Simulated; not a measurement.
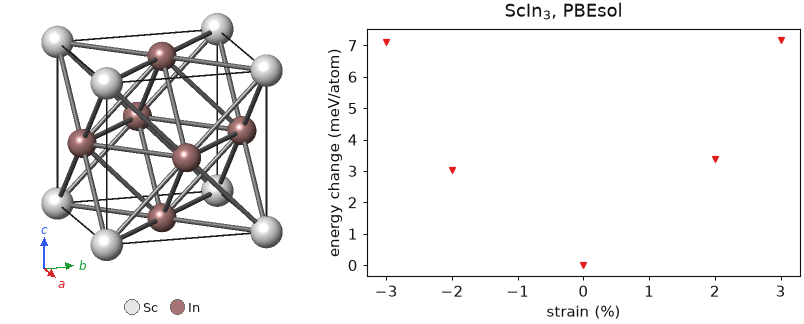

The figure shows the energy change against strain for ScIn₃, space group Pm-3m (No. 221). The cell is drawn beside the plot.

Cell as given: a = 4.452 Å, b = 4.452 Å, c = 4.452 Å, α = 90.00°, β = 90.00°, γ = 90.00°; 4 atoms.

How it was computed, with an electronic-structure code: energy, stress and cell of a relaxed crystal along a series of strains, atoms and what the cell freedom names relaxed within the symmetry; plane waves with PAW datasets, Γ-centred k mesh; energies extrapolated to zero smearing. Level: PBEsol, no spin polarisation.

```json
{"setting": "wave cutoff", "value": "420 eV"}
{"setting": "k mesh", "value": "12×12×12"}
{"setting": "occupations", "value": "Gaussian"}
{"setting": "smearing width", "value": "0.1 eV"}
{"setting": "strain kind", "value": "stretch along c with a and b held"}
{"setting": "cell freedom", "value": "cell held, only c stretched"}
```

The points at strain −1 % and 1 % are left out of the plot. What values does the calculation give there?

```tsv
strain (%)	energy change (meV/atom)
-1	0.66
1	0.94
```

Keep in mind: given cell holds a small stress on this mesh.

Timing: 7 timed runs behind this (PBEsol single point; inputs of 4 atoms) needed 5.8 to 36 s of wall time each (median 28 s), on one thread of Arm Neoverse V1 or Intel Xeon 6975P-C (Granite Rapids). The hosts were shared with other jobs. The program was a development build.
